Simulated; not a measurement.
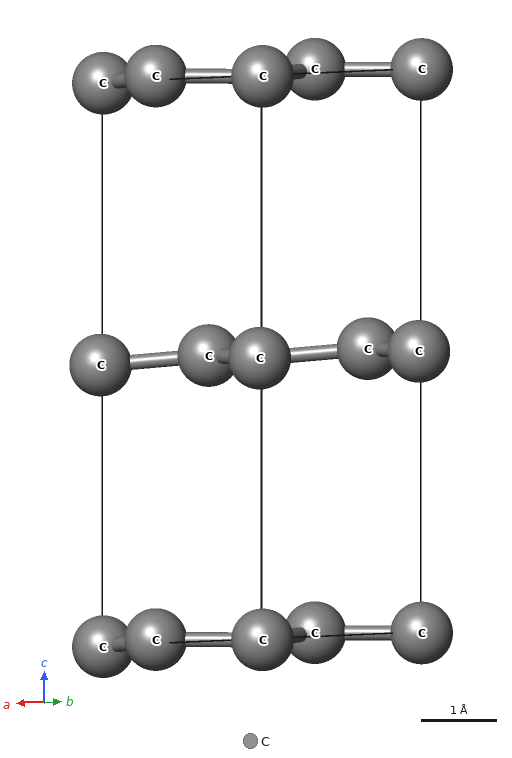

Ball-and-stick model, viewed along [110]. The frame is the conventional unit cell; atoms at its boundary are shown with their periodic copies.

Cell parameters: a = 2.40 Å, b = 4.54 Å, c = 7.52 Å, α = 90.00°, β = 92.79°, γ = 90.00°.

The bonds drawn are C–C up to 1.76 Å (cut-off distances).

The composition is C.

### State the lattice type.

Base-centred monoclinic.

### Which atoms are bonded to C?

Each C has three C in a distorted trigonal planar arrangement at about 1.4 Å.

### What kind of network do the bonds form?

The contacts within bonding distance build C layers parallel to (001).

The cell started as a structure as deposited in the Crystallography Open Database. The cell was then strained or its atoms displaced on purpose. The program was used for an electronic-structure calculation on it.

At this level of theory the cell isn't at rest (stretched, at -12 GPa and force components up to 1.5 eV/Å), so its distances can differ from those at equilibrium, the more so the softer the solid.

Run time: the PBE single point behind this (4 atoms in its input) took 26 s (wall time) on one thread (processor not recorded). The program was a development build.
